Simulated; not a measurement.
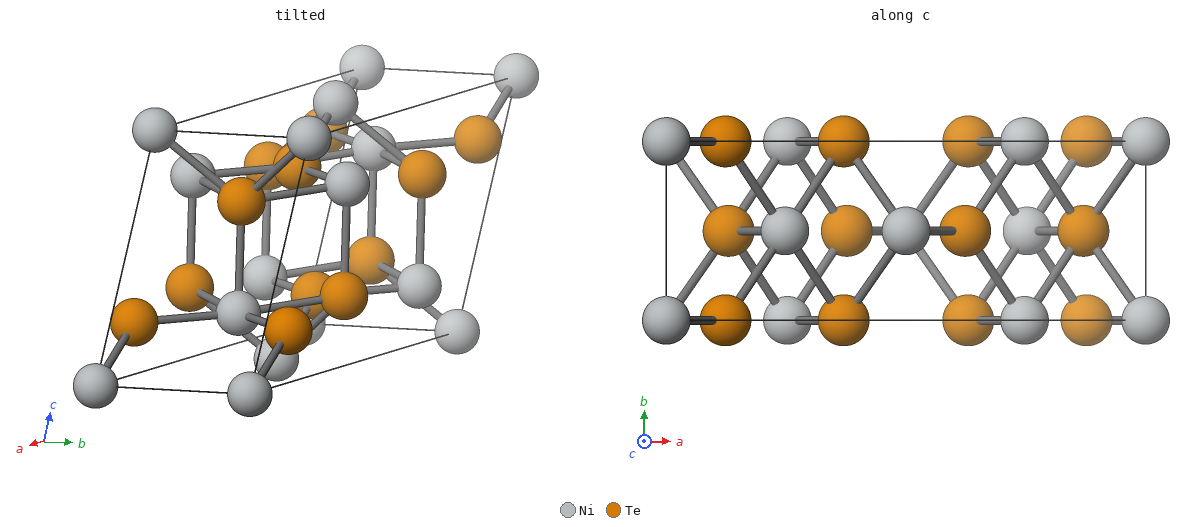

Ball-and-stick drawing of the structure, looking slightly off an axis and along the c axis. The wireframe shows the conventional unit cell. Cell: a = 12.66 Å, b = 3.99 Å, c = 6.77 Å, α = 90.00°, β = 122.30°, γ = 90.00°.

The cell started as a structure listed in the Materials Project. Earlier steps of the study may have refined or changed the cell and positions. It was run through an electronic-structure code as a DFT input.

Q: Notes on the structure:

A: The structure is one of Ni$_{3}$Te$_{4}$. The structure has C2/m (No. 12) symmetry and a base-centred monoclinic lattice. With Z = 2, the cell contains 6 Ni, 8 Te. Ni bonds to six Te in a distorted octahedral arrangement at about 2.6 to 2.7 Å. Te takes two kinds of site: 4i with four Ni at about 2.6 to 2.7 Å; 4i with five Ni at about 2.7 Å. Some metal-metal contacts may not be counted. The bonds build a three-dimensional framework.

Results below were computed with an electronic-structure code, DFT PBE, scalar-relativistic, plane waves, PAW; the settings were a 420 eV plane-wave basis, k-points about 0.18 Å⁻¹ apart, Gaussian smearing of 0.1 eV, no spin polarisation (a spin-restricted run, not always the ground state).

Q: Metal or not?

A: No gap: in this calculation bands cross the Fermi level.

Q: What does a Bader analysis give?

A: Ni +0.04 e; Te -0.05 to -0.01 e.

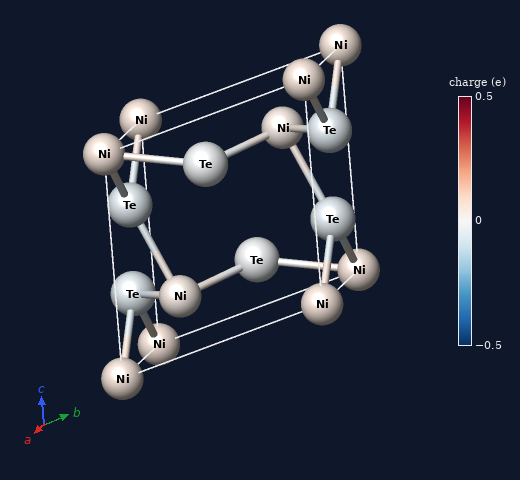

The atoms coloured by those charges. The run's cell of 7 atoms is drawn in a reduced setting, so axes and origin can differ from the first picture.

Q: Are forces and stress small enough to call this relaxed?

A: Yes. All forces vanish to within 0.01 eV/Å. The pressure is 0.0 GPa, close to zero.

The PBE single point behind this (7 atoms in its input) took 4.9 min (wall time) on 2 threads of Arm Neoverse V1. Command: `dft run input.yaml --threads 2 --pin off --max-ram 5120MiB --backend cpu --events-out ev --progress --plain --runs-dir out`. The host was shared, so the time is rough. The program was a development build.
